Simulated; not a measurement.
# Sr2RuO4: a relaxation, part 3 of 3

Aim: for Sr2RuO4, find the bulk's equilibrium cell.

DFT LDA, scalar-relativistic, plane waves, PAW.

## 4. Relaxing cell and atoms

Input file input.yaml:

```yaml
crystal:
  lattice:
    - [-1.898688623, 1.898688623, 6.268479653]
    - [1.898688623, -1.898688623, 6.268479653]
    - [1.898688623, 1.898688623, -6.268479653]
  atoms:
    - { symbol: Sr, position: [0.3528494588, 0.3528494588, 0.0] }
    - { symbol: Sr, position: [0.6471505412, 0.6471505412, 0.0] }
    - { symbol: Ru, position: [0.0, 0.0, 0.0] }
    - { symbol: O, position: [0.5, 0.0, 0.5] }
    - { symbol: O, position: [0.0, 0.5, 0.5] }
    - { symbol: O, position: [0.1628079741, 0.1628079741, 0.0] }
    - { symbol: O, position: [0.8371920259, 0.8371920259, 0.0] }
basis:
  ecutwfc: 420
kpoints:
  mp_grid: { grid: [14, 14, 14] }
hamiltonian:
  xc: lda
scf:
  occupations: { method: gaussian, width: 0.1 }
output:
  forces: true
  stress: true
  eigenvalues: true
  write_density: true
  write_potential: true
  elf: true
  volumetric_format: npy
relax:
  adjacent_minimum: "off"
  f_tol: 0.005
  max_steps: 80
  cell: { stress_tol: 0.05 }
```

Command:

```bash
dft run input.yaml --threads 2 --pin off --max-ram 5120MiB --backend cpu --events-out ev --progress --plain --runs-dir out
```

Log:

```text
Warning: RAYON_NUM_THREADS=2 ignored (pool sized by the plan → 2); use --threads N
basis.fft_grid_basis auto: the FFT boxes are laid along the combinations [[1, -1, 0], [0, 1, 0], [1, 0, 1]] of the cell's own vectors, 5.370, 6.819 and 3.797 Å long. The dense box has 36×48×27 points. Along the cell's own vectors, as sized, it would have 48×48×48, 2.37 times as many. Of the 16 symmetry operations that the crystal satisfies within crystal.symmetry.tolerance (time reversal apart; of a slab, those that keep its plane) the dense box along the cell's own vectors carries 16, and the one as laid loses 14 of those. basis.fft_grid_basis: typed keeps the cell's own vectors: state it where this run's energies or levels are differenced outside the engine with another run's, or held beside a run that keeps those vectors. Those combinations have planes normal to reciprocal vector 3, as the cell's own vectors have. Each planar average written beside output.write_density, output.write_potential has a row for each plane of the box: 27. The volumetric files lie along those combinations, not along the cell's own vectors: a cube or XSF file states them, and fields.json those of NumPy files.
Engine: dft, x86_64-unknown-linux-gnu
Pseudopotentials: kind: paw
Pseudopotential: Sr, paw, valence charge 10, recommended cutoff 420 eV (normal), Sr.paw
Pseudopotential: Ru, paw, valence charge 16, recommended cutoff 420 eV (normal), Ru.paw
Pseudopotential: O, paw, valence charge 6, recommended cutoff 420 eV (normal), O.paw
Functional definition: SPW92
  exchange = slater_x
  correlation = pw_c
Crystal: 7 atoms, lattice volume = 90.392 Å³
Basis set: ecut = 420 eV, 1777 PW (Γ), FFT grids on a1−a2, a2, a1+a3
Bands: 37, of which v1, the nominal top of the filled ones, is band 30 counted from 1 (29 counted from 0)
Symmetry: 16 space group operations
Space group: I4/mmm (ITA 139), of the structure as read, at distance tolerance 4.5e-5 Å
k-points: 244 of 2744
Non-local potential: Sr, projectors of the file, l = 0: 3, l = 1: 2, l = 2: 2
Non-local potential: Ru, projectors of the file, l = 0: 3, l = 1: 2, l = 2: 2, l = 3: 1
Non-local potential: O, projectors of the file, l = 0: 2, l = 1: 2, l = 2: 1
PAW form: soft (Blöchl's): semilocal exchange-correlation on the pseudo side does not see the compensation charge
PAW frozen core: Sr, regenerated for the run's functional, and the local potential with it (the file was generated under x = pbe(κ = 0.804, μ = 0.2195149727645171), c = pbe(β = 0.06672455060314922))
PAW frozen core: Ru, regenerated for the run's functional, and the local potential with it (the file was generated under x = pbe(κ = 0.804, μ = 0.2195149727645171), c = pbe(β = 0.06672455060314922))
PAW frozen core: O, regenerated for the run's functional, and the local potential with it (the file was generated under x = pbe(κ = 0.804, μ = 0.2195149727645171), c = pbe(β = 0.06672455060314922))
PAW one-centre angular grid: Sr, 110 points (default); XC on 64 Gauss nodes
PAW one-centre angular grid: Ru, 590 points (default); XC on 64 Gauss nodes
PAW one-centre angular grid: O, 110 points (default); XC on 64 Gauss nodes
Initial density: superposition of atomic densities (neutral atoms: chi_scale 0, normalization atom), corrected by the library's trained network
Initial wavefunctions: pseudopotential atomic-orbital guess
Functional: x = slater, c = lda
SCF iter   1: F=—  HF=-14873.745660 eV  |F-HF|=—  |Δ(HF+E_count)|=         —  Δρ=1.62e-2  dr2=2.07e-1  ethr=1.77e-3  ⟨swp⟩=8.5  Hψ=44561  notcnv=0  defer=172
preconditioner: auto → LDOS  [metal: Δε(μ)=0.003 eV  Ē_g=13.352 eV  σ=0.100 eV  W_gap=0.02  n_scr=32 (ndim 8)  ℏωp=27.1 eV  f_vac=0.012  D(μ)=3.12/eV (n_scr^D=24)  β→1.0]
SCF iter   2: F=—  HF=-14873.775252 eV  |F-HF|=—  |Δ(HF+E_count)|=   2.96e-2  Δρ=2.14e-2  dr2=3.35e-1  ethr=3.45e-4  ⟨swp⟩=2.8  Hψ=18360  notcnv=0  defer=482
preconditioner: auto → Kerker (q_TF=auto, 2.548 Å⁻¹)  [metal: Δε(μ)=0.003 eV  Ē_g=13.450 eV  σ=0.100 eV  W_gap=0.02  n_scr=32 (ndim 8)  ℏωp=27.1 eV  f_vac=0.009  D(μ)=3.10/eV (n_scr^D=24)  β→0.5]
SCF iter   3: F=—  HF=-14873.696824 eV  |F-HF|=—  |Δ(HF+E_count)|=   7.84e-2  Δρ=4.14e-3  dr2=9.56e-3  ethr=3.45e-4  ⟨swp⟩=2.1  Hψ=15080  notcnv=0  defer=482
SCF iter   4: F=—  HF=-14873.694909 eV  |F-HF|=—  |Δ(HF+E_count)|=   1.91e-3  Δρ=1.20e-3  dr2=7.64e-4  ethr=1.59e-5  ⟨swp⟩=2.0  Hψ=13439  notcnv=0  defer=417
SCF iter   5: F=—  HF=-14873.694744 eV  |F-HF|=—  |Δ(HF+E_count)|=   1.66e-4  Δρ=1.73e-4  dr2=3.54e-5  ethr=1.27e-6  ⟨swp⟩=2.5  Hψ=15251  notcnv=0  defer=416
SCF iter   6: F=—  HF=-14873.694735 eV  |F-HF|=—  |Δ(HF+E_count)|=   8.81e-6  Δρ=6.26e-5  dr2=5.61e-6  ethr=5.91e-8  ⟨swp⟩=2.4  Hψ=14107  notcnv=0  defer=414
SCF iter   7: F=—  HF=-14873.694734 eV  |F-HF|=—  |Δ(HF+E_count)|=   7.24e-7  Δρ=1.93e-5  dr2=7.32e-7  ethr=9.35e-9  ⟨swp⟩=2.9  Hψ=15355  notcnv=0  defer=414
SCF iter   8: F=—  HF=-14873.694734 eV  |F-HF|=—  |Δ(HF+E_count)|=   1.34e-7  Δρ=6.52e-6  dr2=1.70e-7  ethr=1.67e-10  ⟨swp⟩=16.2  Hψ=74246  notcnv=0
SCF iter   9: F=-14873.694734 eV  HF=-14873.694734 eV  |F-HF|=2.22e-8  |Δ(HF+E_count)|=   3.53e-8  Δρ=2.84e-6  dr2=2.79e-8  ethr=1.67e-10  ⟨swp⟩=9.0  Hψ=58535  notcnv=0
SCF 1 converged in 9 iterations: F = -14873.694734 eV  dr2 = 2.79e-8
relax step   1: F+E_penalty+E_count = -14873.69473406 eV  Δ(F+E_penalty+E_count) = +0.000e0 eV  max|allowed force component| = 4.212e-2 eV/Å  Δτ_max = 0.0000 Å  P = -0.208 GPa  Ω = 90.392 Å³  (9 SCF iters, dr2 threshold 1.00e-7 eV, accepted)
Crystal: 7 atoms, lattice volume = 90.297 Å³
Initial density: handed on by an earlier stage of this run
Initial wavefunctions: those handed on with the density
iter 1 solved again at ethr=3.71e-6 eV; its pass at ethr=3.10e-3 eV (dr2=2.23e-3 eV) is discarded
SCF iter   1: F=—  HF=-14873.695831 eV  |F-HF|=—  |Δ(HF+E_count)|=         —  Δρ=1.10e-3  dr2=2.39e-3  ethr=3.71e-6  ⟨swp⟩=2.8  Hψ=38967  notcnv=0
preconditioner: auto → Kerker (q_TF=auto, 2.549 Å⁻¹)  [metal: Δε(μ)=0.003 eV  Ē_g=13.404 eV  σ=0.100 eV  W_gap=0.01  n_scr=32 (ndim 8)  ℏωp=27.1 eV  f_vac=0.009  D(μ)=3.06/eV (n_scr^D=24)]
SCF iter   2: F=—  HF=-14873.695550 eV  |F-HF|=—  |Δ(HF+E_count)|=   2.81e-4  Δρ=5.39e-4  dr2=1.15e-3  ethr=3.71e-6  ⟨swp⟩=1.0  Hψ=9028  notcnv=0
SCF iter   3: F=—  HF=-14873.695290 eV  |F-HF|=—  |Δ(HF+E_count)|=   2.61e-4  Δρ=1.95e-4  dr2=1.89e-4  ethr=1.92e-6  ⟨swp⟩=2.1  Hψ=10635  notcnv=0
SCF iter   4: F=—  HF=-14873.695238 eV  |F-HF|=—  |Δ(HF+E_count)|=   5.14e-5  Δρ=1.01e-4  dr2=2.03e-5  ethr=3.14e-7  ⟨swp⟩=2.5  Hψ=12865  notcnv=0
SCF iter   5: F=—  HF=-14873.695233 eV  |F-HF|=—  |Δ(HF+E_count)|=   5.36e-6  Δρ=3.32e-5  dr2=1.28e-6  ethr=3.39e-8  ⟨swp⟩=2.5  Hψ=13552  notcnv=0
SCF iter   6: F=-14873.695233 eV  HF=-14873.695233 eV  |F-HF|=5.01e-8  |Δ(HF+E_count)|=   4.95e-8  Δρ=1.41e-5  dr2=1.46e-7  ethr=3.59e-10  ⟨swp⟩=12.7  Hψ=76476  notcnv=0
SCF 2 converged in 6 iterations: F = -14873.695233 eV  dr2 = 1.46e-7
relax step   2: F+E_penalty+E_count = -14873.69523281 eV  Δ(F+E_penalty+E_count) = -4.987e-4 eV  max|allowed force component| = 5.217e-2 eV/Å  Δτ_max = 0.0072 Å  P = -0.029 GPa  Ω = 90.297 Å³  energy of the carried Pulay correction = +4.300e-4 eV  (6 SCF iters, dr2 threshold 2.15e-7 eV, accepted)
Crystal: 7 atoms, lattice volume = 90.268 Å³
iter 1 solved again at ethr=8.48e-7 eV; its pass at ethr=3.10e-3 eV (dr2=5.09e-4 eV) is discarded
SCF iter   1: F=—  HF=-14873.695749 eV  |F-HF|=—  |Δ(HF+E_count)|=         —  Δρ=5.87e-4  dr2=5.49e-4  ethr=8.48e-7  ⟨swp⟩=2.0  Hψ=37760  notcnv=0
preconditioner: auto → Kerker (q_TF=auto, 2.549 Å⁻¹)  [metal: Δε(μ)=0.005 eV  Ē_g=13.411 eV  σ=0.100 eV  W_gap=0.03  n_scr=32 (ndim 8)  ℏωp=27.1 eV  f_vac=0.010  D(μ)=3.14/eV (n_scr^D=24)]
SCF iter   2: F=—  HF=-14873.695678 eV  |F-HF|=—  |Δ(HF+E_count)|=   7.11e-5  Δρ=2.73e-4  dr2=2.30e-4  ethr=8.48e-7  ⟨swp⟩=1.0  Hψ=9028  notcnv=0
SCF iter   3: F=—  HF=-14873.695628 eV  |F-HF|=—  |Δ(HF+E_count)|=   4.99e-5  Δρ=8.66e-5  dr2=3.98e-5  ethr=3.84e-7  ⟨swp⟩=2.1  Hψ=10360  notcnv=0
SCF iter   4: F=—  HF=-14873.695617 eV  |F-HF|=—  |Δ(HF+E_count)|=   1.18e-5  Δρ=4.45e-5  dr2=5.49e-6  ethr=6.64e-8  ⟨swp⟩=2.6  Hψ=13431  notcnv=0
SCF iter   5: F=—  HF=-14873.695615 eV  |F-HF|=—  |Δ(HF+E_count)|=   1.47e-6  Δρ=1.77e-5  dr2=4.40e-7  ethr=9.15e-9  ⟨swp⟩=2.6  Hψ=14073  notcnv=0
SCF iter   6: F=-14873.695615 eV  HF=-14873.695615 eV  |F-HF|=2.05e-8  |Δ(HF+E_count)|=   5.49e-8  Δρ=7.19e-6  dr2=4.26e-8  ethr=2.84e-10  ⟨swp⟩=11.9  Hψ=71351  notcnv=0
SCF 3 converged in 6 iterations: F = -14873.695615 eV  dr2 = 4.26e-8
relax step   3: F+E_penalty+E_count = -14873.69561497 eV  Δ(F+E_penalty+E_count) = -3.822e-4 eV  max|allowed force component| = 3.991e-3 eV/Å  Δτ_max = 0.0037 Å  P = +0.006 GPa  Ω = 90.268 Å³  energy of the carried Pulay correction = +5.646e-4 eV  (6 SCF iters, dr2 threshold 1.70e-7 eV, accepted)
Initial wavefunctions: pseudopotential atomic-orbital guess (no wavefunctions were taken with the density)
iter 1 solved again at ethr=1.06e-6 eV; its pass at ethr=3.10e-3 eV (dr2=6.37e-4 eV) is discarded
SCF iter   1: F=—  HF=-14873.695030 eV  |F-HF|=—  |Δ(HF+E_count)|=         —  Δρ=1.43e-5  dr2=4.10e-8  ethr=1.06e-6  ⟨swp⟩=3.3  Hψ=68828  notcnv=0
eigensolver tolerance schedule: the retry pair's looser diagonalisation over-reported the residual by 15550.65 of it (diagonalisation noise at an unbounded share of the residual, at the tolerance the schedule requests for it); recorded, not acted on — ethr = c·dr2/N_el stays at c = 1.0e-1
preconditioner: auto → Kerker (q_TF=auto, 2.549 Å⁻¹)  [metal: Δε(μ)=0.005 eV  Ē_g=13.411 eV  σ=0.100 eV  W_gap=0.03  n_scr=32 (ndim 8)  ℏωp=27.1 eV  f_vac=0.010  D(μ)=3.12/eV (n_scr^D=24)]
SCF iter   2: F=—  HF=-14873.695029 eV  |F-HF|=—  |Δ(HF+E_count)|=   7.53e-7  Δρ=7.61e-6  dr2=2.87e-8  ethr=6.83e-11  ⟨swp⟩=4.0  Hψ=25961  notcnv=0
SCF iter   3: F=—  HF=-14873.695029 eV  |F-HF|=—  |Δ(HF+E_count)|=  1.64e-11  Δρ=3.18e-6  dr2=8.79e-9  ethr=4.78e-11  ⟨swp⟩=1.0  Hψ=9028  notcnv=0
SCF iter   4: F=—  HF=-14873.695029 eV  |F-HF|=—  |Δ(HF+E_count)|=  3.57e-10  Δρ=7.16e-7  dr2=1.51e-9  ethr=1.46e-11  ⟨swp⟩=1.4  Hψ=9966  notcnv=0
SCF iter   5: F=—  HF=-14873.695029 eV  |F-HF|=—  |Δ(HF+E_count)|=  2.09e-10  Δρ=3.73e-7  dr2=3.09e-10  ethr=2.51e-12  ⟨swp⟩=2.2  Hψ=10775  notcnv=0
SCF iter   6: F=-14873.695029 eV  HF=-14873.695029 eV  |F-HF|=5.28e-11  |Δ(HF+E_count)|=  6.73e-11  Δρ=1.39e-7  dr2=5.97e-11  ethr=1.00e-12  ⟨swp⟩=7.0  Hψ=52028  notcnv=0
SCF 4 converged in 6 iterations: F = -14873.695029 eV  dr2 = 5.97e-11
relax step   4: F+E_penalty+E_count = -14873.69502927 eV  Δ(F+E_penalty+E_count) = +5.857e-4 eV  max|allowed force component| = 4.073e-3 eV/Å  Δτ_max = 0.0000 Å  P = -0.004 GPa  Ω = 90.268 Å³  stress off target by 9.27e-3 GPa  SCF on the basis re-selected at this cell (its energy is not comparable with the rows above)  (6 SCF iters)
basis re-selected at this cell: Δ(F+E_penalty+E_count) = +5.857e-4 eV, ΔP = -0.010 GPa vs the last step (what re-selecting the basis moved, of the pressure what is left beyond the Pulay correction that the steps carried, after the strain that the cell walked since its last selection, with what the two solves' SCF thresholds leave and, on support functions, any second-order correction that the steps lacked; it is no measure of the basis error at this ecutwfc). This SCF's stress stands 9.27e-3 GPa from its target on what of the cell is left free (relax.cell.stress_tol is 5.00e-2 GPa) and its largest allowed force component is 4.07e-3 eV/Å (relax.f_tol is 5.00e-3 eV/Å): within both
SCF converged after 6 iterations
Free energy (F): -14873.695029 eV
Harris-Foulkes:  -14873.695029 eV  (|F-HF|=5.28e-11)
Internal energy: -14873.679428 eV  (E = F + TS)
E sigma→0 (E₀):  -14873.687229 eV
Entropy (-TS):   -0.015601 eV (-2.229 meV/atom)
Fermi energy:    12.088101 eV
--- Per-component energies (eV) ---
  E_band       = -276.146701
  E_kinetic    = 1707.877467
  E_local      = -4861.493288  (includes V_loc(G=0)·N_el)
  E_nonlocal   = 960.980602
  E_hartree    = 1656.625790
  E_xc         = -825.988312
  E_vxc        = -939.772811  (∫ρ·V_xc dr)
  E_paw        = -9123.192052  (= ΣΔE_a)
  E_vpaw       = -456.999643  (= ΣTr[D̂ρ^β])
  E_aug_tail   = 0.009651  (compensation charges beyond the density's cutoff)
  E_ewald      = -4390.046928
  E_core_change = 1.547642  (= ΣΔE_core)
  E_smearing   = -0.015601  (= −TS)
  E_closure    = 0.000000  (closes the sum)
  Σ components = -14873.695029   (vs F -14873.695029, Δ=0.00e0)
--- Forces (eV/Å), atoms counted from 1 ---
  atom   1  Sr     0.00000000    -0.00000000     0.00044121
  atom   2  Sr     0.00000000    -0.00000000    -0.00044121
  atom   3  Ru    -0.00000000     0.00000000     0.00000000
  atom   4  O      0.00000000     0.00000000     0.00000000
  atom   5  O      0.00000000     0.00000000     0.00000000
  atom   6  O      0.00000000    -0.00000000     0.00407325
  atom   7  O      0.00000000    -0.00000000    -0.00407325
  max |Σ_I F_I| component: 9.54e-18 eV/Å
--- Stress (GPa, compression-positive) ---
       -0.009268       0.000000       0.000000
        0.000000      -0.009268       0.000000
        0.000000       0.000000       0.007590
  P = ⅓ Tr σ = -0.0036 GPa (-0.036 kbar)
--- Band table (eV; the first three rows and the last of 244) ---
  k-point 0: bands = ["-61.9964", "-32.2203", "-32.2203", "-31.8404", "-21.8089", "-21.7042", "-8.2546", "-7.3085", "-5.7340", "-5.2911", "-3.8452", "-3.8452", "-3.7189", "-3.7189", "-3.3416", "-3.3256", "6.4831", "6.4831", "6.7986", "6.8127", "7.6885", "8.1567", "8.1567", "8.4886", "8.4886", "9.0401", "9.7427", "9.8643", "9.8643", "10.9583", "10.9583", "12.5103", "13.7249", "15.2582", "15.3534", "16.2818", "17.3646"]
  k-point 1: bands = ["-61.9964", "-32.2219", "-32.2219", "-31.8401", "-21.8035", "-21.7032", "-8.1965", "-7.2881", "-5.7870", "-5.3644", "-3.8698", "-3.7852", "-3.7165", "-3.6574", "-3.3281", "-3.3071", "6.2718", "6.3414", "6.6090", "6.7777", "7.3147", "7.9116", "8.2516", "8.3299", "8.5539", "9.5989", "9.6921", "9.7647", "9.8097", "10.9497", "10.9770", "12.9877", "13.8611", "15.5069", "15.5354", "16.4669", "17.5048"]
  k-point 2: bands = ["-61.9963", "-32.2264", "-32.2262", "-31.8395", "-21.7885", "-21.7004", "-8.0299", "-7.2298", "-5.8938", "-5.5078", "-3.9384", "-3.7085", "-3.7012", "-3.5495", "-3.3293", "-3.2061", "5.7722", "5.8417", "6.2273", "6.5493", "6.8472", "7.2703", "8.1974", "8.4168", "9.0287", "9.1986", "9.7222", "9.7829", "10.4556", "11.0093", "11.1028", "14.0757", "14.1987", "15.9008", "16.1452", "16.9894", "17.8875"]
  k-point 243: bands = ["-61.9964", "-32.2203", "-32.2203", "-31.8404", "-21.7804", "-21.7331", "-8.2819", "-7.3086", "-5.5362", "-5.3680", "-3.8959", "-3.8959", "-3.6640", "-3.6640", "-3.5513", "-3.2468", "6.4979", "6.4979", "6.8883", "7.1722", "7.7209", "8.1112", "8.1112", "8.4052", "8.4052", "8.9741", "9.0418", "9.6802", "9.6802", "11.3916", "11.3916", "12.5043", "14.2271", "14.5260", "15.9299", "16.7481", "17.4531"]
--- Relaxed structure (3 steps of the walk, 3 accepted, 1 SCFs on fresh bases) ---
  F+E_penalty+E_count = -14873.69502927 eV   max|allowed force component| = 4.073e-3 eV/Å   (the final SCF, on the basis selected at the relaxed cell)
  cell:  # Å, volume = 90.2676 Å³
    - [-1.8972910131570624, 1.8972910131570624, 6.269079670362742]
    - [1.8972910131570624, -1.8972910131570624, 6.269079670362742]
    - [1.8972910131570624, 1.8972910131570624, -6.269079670362742]
  atoms:
    - { symbol: Sr, position: [0.3525704619350384, 0.3525704619350384, 8.933502214972302e-36] }
    - { symbol: Sr, position: [0.6474295380649617, 0.6474295380649617, 4.750316844272973e-36] }
    - { symbol: Ru, position: [1.5442941631654276e-20, 1.5442941631654273e-20, -1.9033165555321906e-36] }
    - { symbol: O, position: [0.5, 1.5442941631654276e-20, 0.5] }
    - { symbol: O, position: [1.5442941631654276e-20, 0.5, 0.5] }
    - { symbol: O, position: [0.1629171124116043, 0.1629171124116043, -5.69839134782355e-36] }
    - { symbol: O, position: [0.8370828875883956, 0.8370828875883956, -3.004754580677835e-36] }
```

It took 76 s on 2 threads of Intel Xeon 6975P-C (Granite Rapids), shared host; peak memory 0.87 GiB.

The steps of the relaxation:

| step | E - E(step 1) (eV/cell) | largest force component (eV/Å) | pressure (GPa) | volume (Å³) |
| --- | --- | --- | --- | --- |
| 1 | 0.0000 | 0.0421 | -0.21 | 90.39 |
| 2 | -0.0005 | 0.0522 | -0.03 | 90.30 |
| 3 | -0.0009 | 0.0040 | 0.01 | 90.27 |
| 4 | -0.0003 | 0.0041 | 0.00 | 90.27 |

Step 1 is the start. Step 4 repeats the geometry before it on a plane-wave basis chosen anew for that cell, so its energy need not be comparable with the rows above.

Lengths and angles in the start's conventional setting:

|  | before | after | change |
| --- | --- | --- | --- |
| a (Å) | 3.797 | 3.795 | -0.1 % |
| b (Å) | 3.797 | 3.795 | -0.1 % |
| c (Å) | 12.537 | 12.538 | 0.0 % |
| volume (Å³/atom) | 12.91 | 12.90 | -0.1 % |
| shortest distance (Å) | 1.899 | 1.897 | -0.1 % |
| space group (0.01 Å) | I4/mmm | I4/mmm | same |

Forces and stress were held to the start's 16 operations: a distortion of lower symmetry was not tested.

The maps below are laid out on this run's own conventional cell (a, b, c = 3.795, 3.795, 12.538 Å).

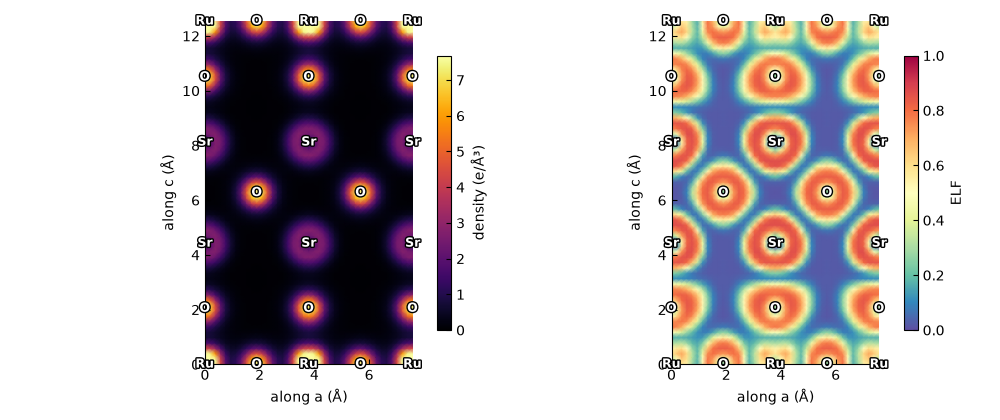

Density (left) and ELF (right) in a lattice plane of the grid's cell (edges 3.79 and 12.54 Å, at 0.000 of the third edge), which holds Sr and Ru and O. Only atoms in the plane are labelled; the density scale stops at 7.68 e/Å³. Both are smooth fields of the valence electrons: close to the nuclei they are not physical.

Outside the cores ELF peaks at 0.85 in the shell around O, 0.6 Å from O; 0.84 beside O, off the lines to its neighbours, 0.6 Å from O.

## 5. Summary of results

What follows sums up all 3 parts. Changes of volume or cell count from the first structure of part 1.

| quantity | value |
| --- | --- |
| bulk: relaxed cell (conventional) | a = 3.795 Å, b = 3.795 Å, c = 12.538 Å, α = 90.00°, β = 90.00°, γ = 90.00° |
| bulk: space group (0.01 Å) | I4/mmm (No. 139) |
| bulk: volume | 12.90 Å³/atom |
| bulk: formation energy (elements from runs with the same settings, not shown) | -2.48 eV/atom |

**Reading.** The bulk cell shrank by 5.1 % in volume on relaxing. LDA usually gives cells that are too small. Measured lattice constant a of Sr2RuO4: 3.87073 Å (powder; quoted in “Orbital-Degenerate Paramagnetic Metal Sr2MoO4: An Electronic Analogue to Sr2RuO4”, 2000, arxiv:cond-mat/0009470). This calculation gives 3.795 Å (-2.0 %). A measured lattice constant c of Sr2RuO4 is 12.7397 Å (powder; quoted in “Orbital-Degenerate Paramagnetic Metal Sr2MoO4: An Electronic Analogue to Sr2RuO4”, 2000, arxiv:cond-mat/0009470); the calculated 12.538 Å misses it by -1.6 %. That is the cell relaxed with LDA, without thermal expansion or zero-point motion. A spin-polarised run here lost its starting moments, which speaks against magnetism, though one start doesn't rule it out.
